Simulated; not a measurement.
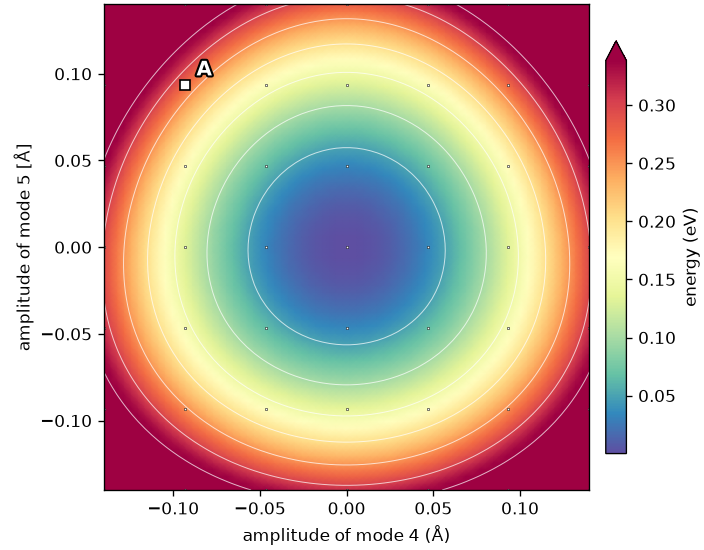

Ru (P6_3/mmc, No. 194; 2 atoms in the cell). The energy is mapped over two normal modes frozen in (zone-centre modes of the 2-atom cell of this scan). The first coordinate is: amplitude of mode 4 (203 cm⁻¹), largest displacement; the second: amplitude of mode 5 (203 cm⁻¹), largest displacement. Nothing is relaxed (the cell and all other modes fixed). The grid has 7 × 7 points; 28 points were computed and 21 follow by symmetry. Points are written as (first, second). All energies are given in eV per cell relative to the lowest grid point. All numbers below come from DFT LDA, scalar-relativistic, plane waves, PAW. Settings: cutoff 420 eV, k-mesh 21×21×10 in the order of the run's cell vectors, gaussian smearing 0.15 eV, no spin polarisation.

Drawn: a smooth colour map with a few white contour lines, dots at the grid points, one colour for all values above the top of the scale, the point A. Between grid points the surface is interpolated.

### Which way does the force act at A, and how strong is it?

A, at (−0.093 Å, 0.093 Å), is not a stationary point. The computed force is 3.1 eV for each Å towards larger values of the first coordinate and 2.8 eV for each Å towards smaller values of the second coordinate.

PAW datasets: the set soft_1.

Run time: the run behind this (2 atoms in its input) took 24 min of wall time on one thread of Arm Neoverse N1. Launch command: `dft run input.yaml --threads 1 --pin off --max-ram 2048MiB --backend cpu --events-out ev --progress --plain --runs-dir out`. The host was shared with other jobs. The program was a development build.
